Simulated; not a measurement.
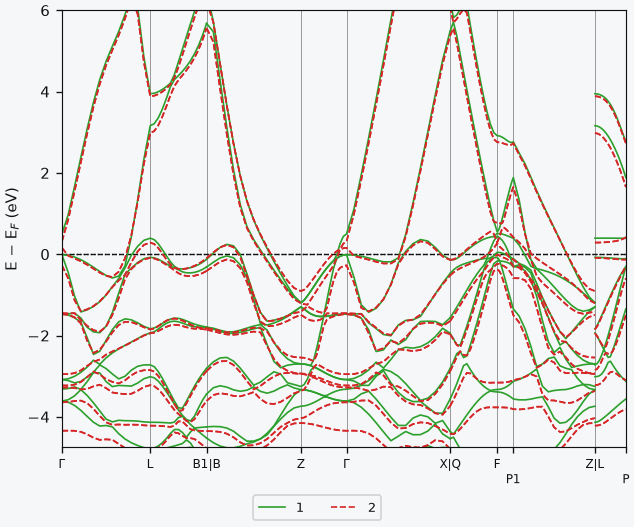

Band structures of PtPd, space group R-3m (No. 166), 2 atoms in the primitive cell (a = 2.767 Å, c = 13.681 Å (hexagonal axes)), by two methods on the same cell. Each is counted from its own Fermi level.

**Which curve is which? The methods: r2SCAN, r2SCAN+SOC.**

1 is r2SCAN; 2 is r2SCAN+SOC. r2SCAN gives a metal and r2SCAN+SOC gives a metal. Spin-orbit coupling splits levels that are degenerate without it.

Settings. r2SCAN: built-in PAW, no spin polarisation, no spin-orbit coupling, 8×8×8 k mesh, 500 eV cutoff, Fermi-Dirac smearing of 0.05 eV. r2SCAN+SOC: built-in PAW, spin-orbit coupling, no magnetisation, 8×8×8 k mesh, 500 eV cutoff, Fermi-Dirac smearing of 0.05 eV.

In reduced coordinates of the cell that was run, L is (0.5, 0, 0), B1 is (0.5, 0.187, −0.187), B is (0.813, 0.5, 0.187), Z is (0.5, 0.5, 0.5), X is (0.344, 0, −0.344), Q is (0.656, 0.344, 0), F is (0.5, 0.5, 0), P1 is (0.656, 0.656, 0.187) and P is (0.813, 0.344, 0.344). The PAW data sets were made with another functional. The cell comes from a database of computed structures, and whether it is the stable form of this composition wasn't checked.

Wall time of the runs with 2 atoms in the input: r2SCAN band structure, 6 s; r2SCAN band structure with spin-orbit coupling, 47 s. They ran on 2 threads of Arm Neoverse V1. Each time covers all that its run computed. The hosts were shared, and the program was a development build.
